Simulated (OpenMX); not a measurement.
# Energy of KNbO$_{3}$ along an even scaling of the cell

System: KNbO$_{3}$ (Pm-3m, 5 atoms in the cell).
Method: Kohn-Sham DFT of a periodic cell, PBE, OpenMX 2013 PBE set, no spin polarisation (OpenMX 3.8.5).

The 7 runs differ only in the geometry, by an even scaling of the cell at fixed fractional positions. The structure derives from a Materials Project entry.

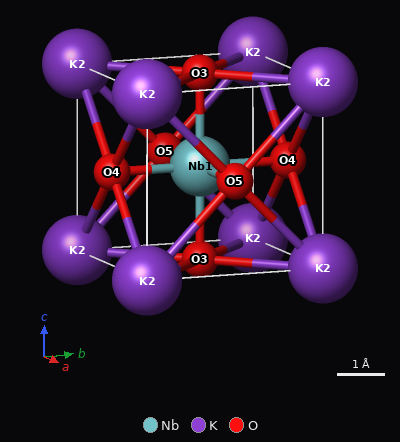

Figure 1. The structure of run 4 (ball-and-stick view of the cell of the calculation, seen slightly off an axis; atoms are numbered from 1 in the order of the input).

### Input of run 4
```
System.CurrrentDirectory             ./
System.Name                          KNbO3
DATA.PATH                            ./DFT_DATA13
level.of.stdout                      1
level.of.fileout                     0
Species.Number                       3
<Definition.of.Atomic.Species
  Nb  Nb7.0-s3p2d2f1         Nb_PBE13
  K   K10.0-s3p2d2           K_PBE13
  O   O6.0-s3p2d2            O_PBE13
Definition.of.Atomic.Species>

Atoms.Number                         5
Atoms.SpeciesAndCoordinates.Unit     FRAC
<Atoms.SpeciesAndCoordinates
    1  Nb    0.5000000000    0.5000000000    0.5000000000   6.500  6.500
    2  K     0.0000000000    0.0000000000    0.0000000000   4.500  4.500
    3  O     0.5000000000    0.5000000000    0.0000000000   3.000  3.000
    4  O     0.5000000000    0.0000000000    0.5000000000   3.000  3.000
    5  O     0.0000000000    0.5000000000    0.5000000000   3.000  3.000
Atoms.SpeciesAndCoordinates>

Atoms.UnitVectors.Unit               Ang
<Atoms.UnitVectors
     4.0291827800    0.0000000000    0.0000000000
     0.0000000000    4.0291827800    0.0000000000
     0.0000000000    0.0000000000    4.0291827800
Atoms.UnitVectors>

scf.XcType                           GGA-PBE
scf.SpinPolarization                 off
scf.ElectronicTemperature            580.226
scf.energycutoff                     400.0
scf.maxIter                          100
scf.EigenvalueSolver                 band
scf.Kgrid                            7 7 7
scf.Mixing.Type                      rmm-diisk
scf.Init.Mixing.Weight               0.05
scf.Min.Mixing.Weight                0.001
scf.Max.Mixing.Weight                0.3
scf.Mixing.History                   25
scf.Mixing.StartPulay                8
scf.criterion                        1.0e-8
scf.stress.tensor                    on
MD.Type                              nomd
Band.dispersion                      on
Band.Nkpath                          6
<Band.kpath
   16   0.000000  0.000000  0.000000    0.000000  0.500000  0.000000  G X
   16   0.000000  0.500000  0.000000    0.500000  0.500000  0.000000  X M
   22   0.500000  0.500000  0.000000    0.000000  0.000000  0.000000  M G
   27   0.000000  0.000000  0.000000    0.500000  0.500000  0.500000  G R
   22   0.500000  0.500000  0.500000    0.000000  0.500000  0.000000  R X
   16   0.500000  0.500000  0.000000    0.500000  0.500000  0.500000  M R
Band.kpath>
```

Command:
```bash
openmx KNbO3.dat -nt 1 > KNbO3.std
```

Run 3 has the same physical settings and fractional positions; its lattice vectors (Å) are:
```
   4.002140    0.000000    0.000000
   0.000000    4.002140    0.000000
   0.000000    0.000000    4.002140
```

### Results, with one run withheld

| run | volume per atom (Å³) | free energy per atom, from the lowest run given (meV) | gap on the mesh (eV) |
| --- | --- | --- | --- |
| 1 | 12.297 | 20.22 | 1.55 |
| 2 | 12.559 | 6.46 | 1.50 |
| 3 | 12.821 | ? | ? |
| 4 | 13.082 | 0.00 | 1.41 |
| 5 | 13.344 | 5.90 | 1.36 |
| 6 | 13.605 | 16.89 | 1.31 |
| 7 | 13.867 | 32.53 | 1.27 |

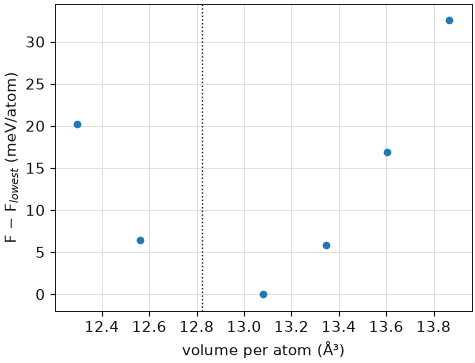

Figure 2. Free energy per atom of the runs given; the dotted line marks run 3.

Fit the runs given and predict run 3.

A cubic polynomial in V^(−2/3) (the Birch–Murnaghan form), fitted to the 6 runs given, misses them by at most 0.03 meV per atom. With x = V^(−2/3) − 0.17989 Å⁻², it reads F = 0.34068 − 1502.2 x + 5.1075e+05 x² + 9.5895e+05 x³ (meV per atom). At run 3 it gives −0.02 meV per atom, and the run itself gives −0.04. The fit has its minimum at 12.948 Å³ per atom, where V d²F/dV² gives 186 GPa: the bulk modulus at this level, since symmetry fixes the shape and the positions. The gap on the mesh goes, without turning, from 1.55 eV in run 1 to 1.27 eV in run 7; run 3 has 1.45 eV. These are gaps of this functional on this mesh, which can miss the band edges; they aren't the measured gap.

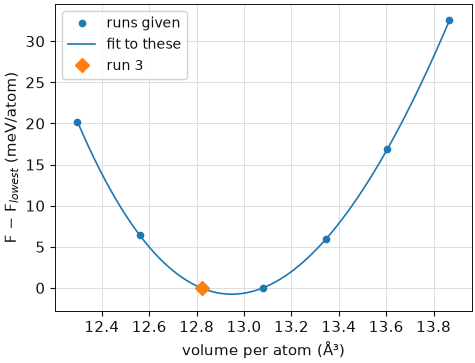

Figure 3. The fit and the withheld run.

### Some lines of the output (run 3)
```
[...]
  Cell_Volume =    432.587026471719 (Bohr^3)
        Total energy (Hartree) at MD = 1
   kloop=0
   kloop=1
   kloop=171
```

Notes: With a small basis of atomic orbitals these values can differ much from converged plane-wave results.

Wall-clock times with 5 atoms in the input: PBE single point (6 runs), 6.8 to 8.7 min each; PBE band structure, 8.9 min. They ran on one thread of Arm Neoverse V1. Each time covers all that its run computed. The hosts were shared with other jobs.
